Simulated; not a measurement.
# Ti5Al11: the cost of one run

Computed with an electronic-structure code (DFT r2SCAN, scalar-relativistic, plane waves, PAW, unless a step's input says otherwise).

## 1. The starting structure

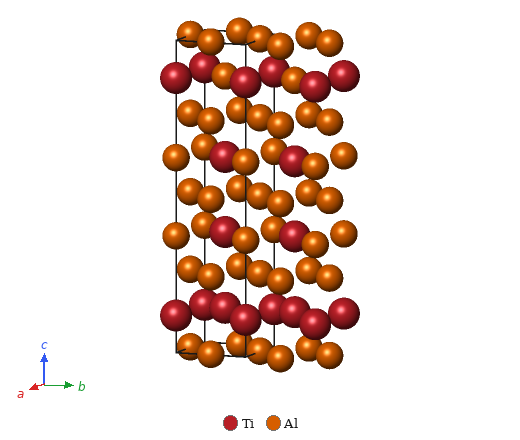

The starting structure, seen slightly off an axis (titanium red, aluminium orange). 1×2×1 cells are drawn. Atoms on the faces are drawn again on the opposite ones.

As a file:

```
CELL_PARAMETERS angstrom
3.90683 0.00000 0.00000
0.00000 3.90683 0.00000
0.00000 0.00000 16.40951
ATOMIC_POSITIONS crystal
Ti 0.50000 0.50000 0.37642
Ti 0.00000 0.00000 0.87960
Ti 0.00000 0.00000 0.11915
Ti 0.50000 0.50000 0.61679
Ti 0.50000 0.50000 0.13379
Al 0.50000 0.00000 0.00193
Al 0.00000 0.50000 0.49845
Al 0.50000 0.00000 0.49845
Al 0.00000 0.50000 0.00193
Al 0.00000 0.50000 0.25001
Al 0.50000 0.00000 0.74939
Al 0.50000 0.00000 0.25001
Al 0.00000 0.50000 0.74939
Al 0.00000 0.00000 0.62451
Al 0.00000 0.00000 0.37426
Al 0.50000 0.50000 0.87593
```

(A quick probe on a coarse mesh, which set the mesh and smearing, is not shown.)

## 3. The relaxation

input.yaml

```yaml
crystal:
  lattice:
    - [3.90683164, 0.0, 0.0]
    - [0.0, 3.90683164, 0.0]
    - [0.0, 0.0, 16.40950586]
  atoms:
    - { symbol: Ti, position: [0.5, 0.5, 0.37641989] }
    - { symbol: Ti, position: [0.0, 0.0, 0.87959604] }
    - { symbol: Ti, position: [0.0, 0.0, 0.11914919] }
    - { symbol: Ti, position: [0.5, 0.5, 0.61679206] }
    - { symbol: Ti, position: [0.5, 0.5, 0.13379091] }
    - { symbol: Al, position: [0.5, 0.0, 0.00193078] }
    - { symbol: Al, position: [0.0, 0.5, 0.49844789] }
    - { symbol: Al, position: [0.5, 0.0, 0.49844789] }
    - { symbol: Al, position: [0.0, 0.5, 0.00193078] }
    - { symbol: Al, position: [0.0, 0.5, 0.25000873] }
    - { symbol: Al, position: [0.5, 0.0, 0.74939139] }
    - { symbol: Al, position: [0.5, 0.0, 0.25000873] }
    - { symbol: Al, position: [0.0, 0.5, 0.74939139] }
    - { symbol: Al, position: [0.0, 0.0, 0.62450941] }
    - { symbol: Al, position: [0.0, 0.0, 0.37426049] }
    - { symbol: Al, position: [0.5, 0.5, 0.87592541] }
basis:
  ecutwfc: 500
kpoints:
  mp_grid: { grid: [10, 10, 4] }
hamiltonian:
  xc: r2scan
scf:
  occupations: { method: gaussian, width: 0.1 }
output:
  forces: true
  stress: true
  eigenvalues: true
  write_density: true
  write_potential: true
  elf: true
  volumetric_format: npy
relax:
  adjacent_minimum: "off"
  f_tol: 0.01
  max_steps: 80
  cell: { stress_tol: 0.05 }
```

The run is started by

```console
$ dft run input.yaml --threads 4 --pin off --max-ram 10240MiB --backend cpu --events-out ev --progress --plain --runs-dir out
```

Q: Estimate wall time and peak memory on 4 threads of Intel Xeon 6975P-C (Granite Rapids), shared host.

About 1.8 min, with a peak of 1.7 GiB.
